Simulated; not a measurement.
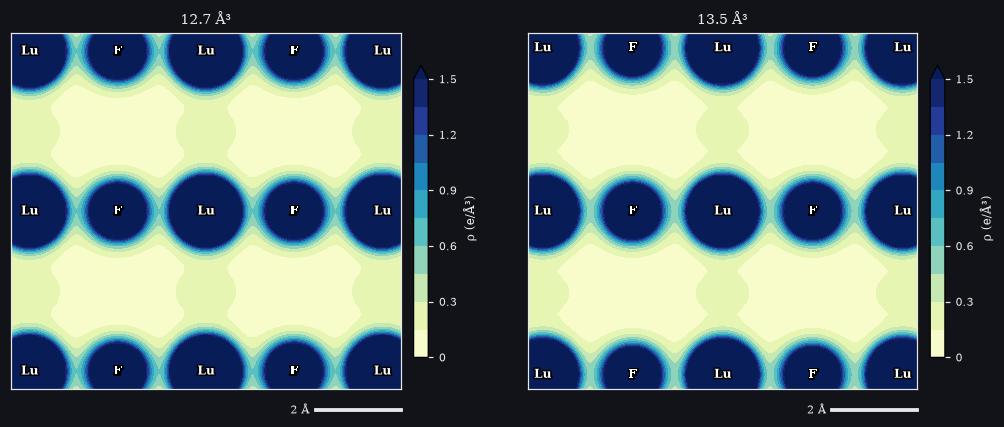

LuF₃. The valence pseudo-density of cells scaled evenly to different volumes (given per atom above each panel), on the (11̄0) plane of each (indices in the axes of the cell below), at one length scale and on one colour scale.

A structure from a database of computed crystals, not necessarily the ambient phase.

These are results of Kohn-Sham DFT of a periodic cell, PBE, built-in PAW, not measurements.

Core electrons are frozen (PAW), and the valence fields are smoothed inside the atomic spheres.

The largest cell:

```cif
data_structure
_symmetry_space_group_name_H-M 'P 1'
_symmetry_Int_Tables_number 1
_cell_length_a 3.8412
_cell_length_b 3.8412
_cell_length_c 4.2350
_cell_angle_alpha 90.000
_cell_angle_beta 90.000
_cell_angle_gamma 120.000
_cell_volume 54.11
loop_
_atom_site_label
_atom_site_type_symbol
_atom_site_fract_x
_atom_site_fract_y
_atom_site_fract_z
_atom_site_occupancy
Lu1 Lu 0.00000 0.00000 0.50000 1
F1 F 0.00000 0.00000 0.00000 1
F2 F 0.66667 0.33333 0.39001 1
F3 F 0.33333 0.66667 0.60999 1
```

| volume (Å³/atom) | Lu–F contact in the plane (Å) | ρ at its midpoint (e/Å³) | pressure (GPa) | gap on the mesh (eV) | 
| --- | --- | --- | --- | --- |
| 12.73 | 2.075 | 0.633 | 16.6 | 6.79 | 
| 13.26 | 2.104 | ? | ? | ? | 
| 13.53 | 2.118 | 0.567 | 7.0 | 6.81 | 

Estimate the missing row, and compare with the calculation.

Answer. Over the known rows ln ρ falls by 2.56 per Å of Lu–F distance (the line through the two), which gives 0.588 e/Å³ at 2.104 Å; the calculation gives 0.589 e/Å³. For the pressure, a straight line in volume between the neighbouring rows gives 10.2 GPa; the calculation gives 9.9, lower because pressure rises ever faster on compression. For the gap on the mesh, a straight line in volume between the neighbouring rows gives 6.80 eV; the calculation gives 6.81.

Time and hardware: 3 timed runs behind this (PBE single point; inputs of 4 atoms) took 5.5 to 5.8 s of wall time each, on 2 threads of Arm Neoverse N1. Launch command: `dft run input.yaml --threads 2 --pin off --max-ram 5120MiB --backend cpu --events-out ev --progress --plain --runs-dir out`. The hosts were shared, and the program was a development build.
